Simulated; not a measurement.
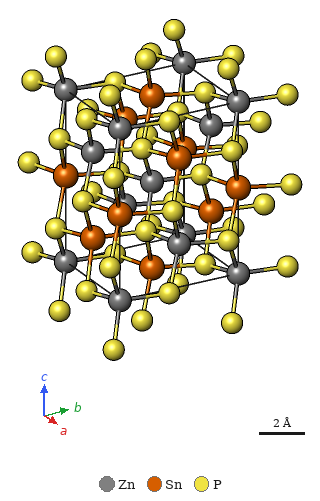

Starting frame of a dynamics run of a 16-atom cell of ZnSnP2 (set up in I-42d). Style: ball-and-stick. Shown: the simulation cell, slightly off an axis. Bonds to atoms that aren't drawn are left out.

Computed with DFT PBE, scalar-relativistic, plane waves, PAW.

The input:
```yaml
crystal:
  lattice:
    - [2.8331320045, -2.8331320045, 5.6809812387]
    - [2.8331320045, -2.8331320045, -5.6809812387]
    - [5.666264009, 5.666264009, 0.0]
  atoms:
    - { symbol: Zn, position: [0.0, 0.5, 0.25] }
    - { symbol: Zn, position: [0.5, 0.0, 0.75] }
    - { symbol: Zn, position: [0.0, 0.0, 0.0] }
    - { symbol: Zn, position: [0.5, 0.5, 0.5] }
    - { symbol: Sn, position: [0.5, 0.0, 0.25] }
    - { symbol: Sn, position: [0.0, 0.5, 0.75] }
    - { symbol: Sn, position: [0.5, 0.5, 0.0] }
    - { symbol: Sn, position: [0.0, 0.0, 0.5] }
    - { symbol: P, position: [0.11431154, 0.86431154, 0.23931154] }
    - { symbol: P, position: [0.61431154, 0.36431154, 0.73931154] }
    - { symbol: P, position: [0.11431154, 0.36431154, 0.01068846] }
    - { symbol: P, position: [0.61431154, 0.86431154, 0.51068846] }
    - { symbol: P, position: [0.13568846, 0.38568846, 0.48931154] }
    - { symbol: P, position: [0.63568846, 0.88568846, 0.98931154] }
    - { symbol: P, position: [0.63568846, 0.38568846, 0.26068846] }
    - { symbol: P, position: [0.13568846, 0.88568846, 0.76068846] }
basis:
  ecutwfc: 420
kpoints:
  mp_grid: { grid: [2, 2, 2], shift: [0.5, 0.5, 0.5] }
hamiltonian:
  xc: pbe
scf:
  occupations: { method: fermi_dirac, width: 0.0388 }
  lower_state_search: "off"
  convergence: { dr2_threshold: 1.0e-07 }
output:
  forces: true
  stress: true
md:
  timestep: 3.0
  n_steps: 22
  ensemble: nvt_langevin
  temperature: 450.0
  initial_velocities: maxwell_boltzmann
  seed: 22058
  friction: 0.05
```

Run as
```bash
dft run input.yaml --threads 4 --pin off --max-ram 5120MiB --backend cpu --events-out ev --progress --plain --runs-dir out
```

> What does the trajectory do?

The mean temperature in the second half is 424 K (standard deviation 50 K). The potential energy is still drifting at the end, so the run hasn't reached equilibrium. The potential energy in the second half lies on average 40.0 meV per atom above the first frame. The mean pressure there is 2.0 GPa. In the second half of the run the atoms are, in the root-mean-square, this far from where they began (common drift taken out): Zn 0.11 Å, P 0.11 Å, Sn 0.06 Å. The run lasts only 66 fs, too short to tell vibration from diffusion.

Along the run:

```
time (fs)  potential energy (meV/atom)  T (K)  p (GPa)
      0.0                          0.0    422      1.7
      6.0                          2.9    341      1.6
     12.0                          8.4    221      1.6
     18.0                         13.8    353      1.7
     24.0                         22.2    312      1.7
     30.0                         29.6    434      1.9
     36.0                         33.2    405      1.9
     42.0                         35.0    338      1.9
     48.0                         37.1    454      1.9
     54.0                         41.9    380      1.9
     60.0                         47.2    399      2.0
     66.0                         50.9    426      2.1
```

The paths of the atoms, magnified 3 times:

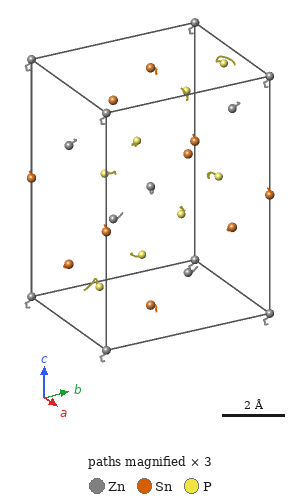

The run took roughly 5 core-minutes on a shared host.
